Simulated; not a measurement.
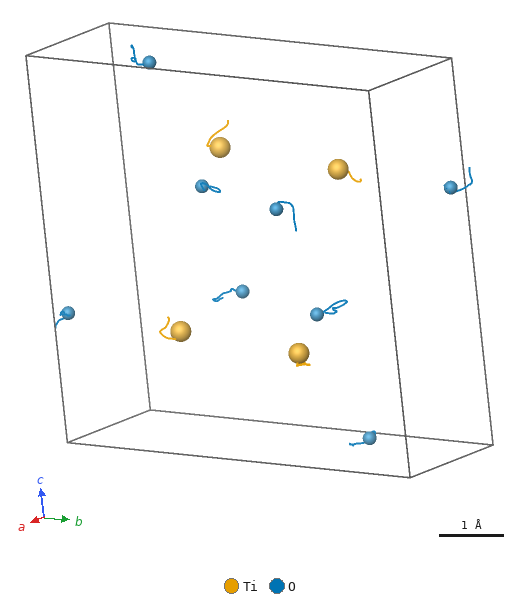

A Born-Oppenheimer molecular dynamics run of a 12-atom cell of TiO$_{2}$ (set up in I4/m), 82 fs long. The cell was cut from the crystal with space group I4/m. Lines trace each atom's path, in the colour of its element; spheres stand at the starting positions. Seen slightly off an axis in the reduced simulation cell.

Method: DFT PBE, scalar-relativistic, plane waves, PAW. Run with plane-wave cutoff 420 eV; k-point mesh 3 × 3 × 2; Fermi-Dirac smearing 0.24 eV; volume 1.15 times that of the reference cell; Langevin thermostat (NVT); set temperature 2800 K; time step 0.75 fs; friction 0.02 per fs.

### How do the atoms move?

In the second half of the run the atoms are, in the root-mean-square, this far from where they began (common drift taken out): O 0.34 Å, Ti 0.33 Å. The run lasts only 82 fs, too short to tell vibration from diffusion. Over the second half the temperature averages 1847 K (spread ±212 K). That is still far from the set 2800 K: the thermostat hasn't settled it within this run. The potential energy still changes at the end, so equilibrium isn't shown. The potential energy in the second half lies on average 211 meV per atom above the first frame.

Cost: 19 min on 1 thread of Arm Neoverse V1 (shared host), peak memory 0.46 GiB.

PAW datasets: the set soft_1.
